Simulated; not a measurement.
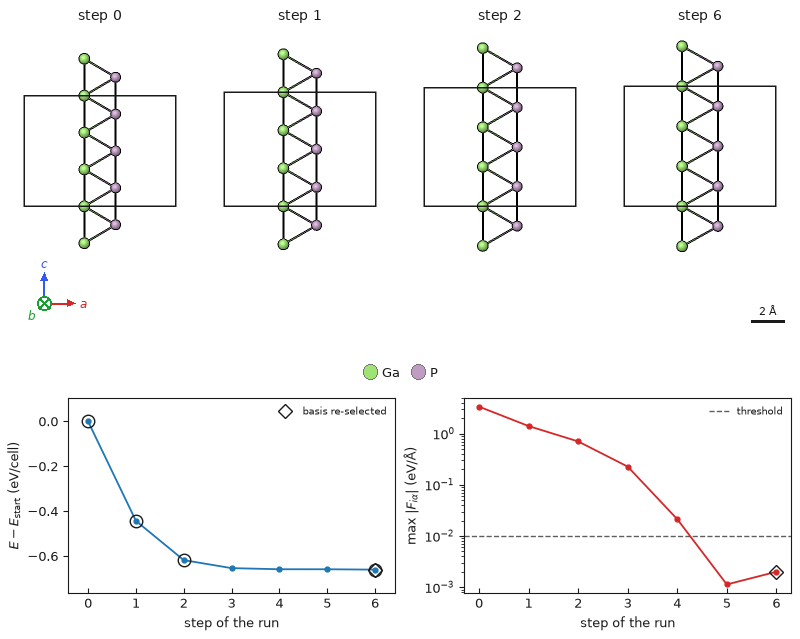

Frames of a relaxation of a wire of composition GaP, marked on the history of the run. Style: ball-and-stick. Shown: the 3 repeat of the cell, with the vacuum cut short, along the b axis.

Case: strip chain of atoms.

Theory: DFT PBEsol, scalar-relativistic, plane waves, PAW. Set-up: plane-wave cutoff 420 eV; k-point mesh 1 × 1 × 28; occupations gaussian; smearing width 0.05 eV; collinear spin; cell relaxed at fixed a, b, alpha, beta, gamma; force threshold 0.01 eV/Å; at most 45 steps.

> Describe the path.

The largest moves relative to the structure's centre, 0.14 Å, are those of Ga and P atoms. By element the largest moves are Ga 0.14 Å, P 0.14 Å. Along the periodic axis the drawn cell goes c 6.740 → 7.316 Å (+8.5 %). Among the contacts that change: Ga–P 2.214 → 2.501 Å, Ga–Ga 2.247 → 2.439 Å, P–P 2.247 → 2.439 Å. Bond angles that change, for instance: P–Ga–P 61.0° → 58.4°, Ga–P–Ga 61.0° → 58.4°. The energy falls by 0.660 eV per cell of the calculation in 5 accepted moves (6 points after the start). The largest force component goes from 3.4 to 0.002 eV/Å. At 1 point the geometry stayed and the basis and grid were re-selected for the new cell (energy shift of 1.6 meV per cell of the calculation at most each time). The program noted that the starting moments weren't kept. Cost: 23 s on 2 threads of AMD EPYC 9R45 96-Core Processor (Zen 5), on a shared host, peak memory 0.55 GiB. Energy changes below include the shifts from bases selected anew. From step 0 to 1: Ga and P atoms move most (0.06 Å), energy −0.443 eV per cell of the calculation. From step 1 to 2: Ga and P atoms move most (0.04 Å), energy −0.175 eV per cell of the calculation. From step 2 to 6: Ga and P atoms move most (0.05 Å), energy −42.3 meV per cell of the calculation.

| step | E − E(0), meV/atom | largest force component, eV/Å | note |
| --- | --- | --- | --- |
| 0 | 0.00 | 3.3576 |  |
| 1 | -221.48 | 1.4020 |  |
| 2 | -308.80 | 0.7025 |  |
| 3 | -326.63 | 0.2264 |  |
| 4 | -329.12 | 0.0213 |  |
| 5 | -329.15 | 0.0011 |  |
| 6 | -329.96 | 0.0020 | same geometry, new basis |

Limits of the set-up: the k-point mesh may be coarse for a cell with partly filled bands.
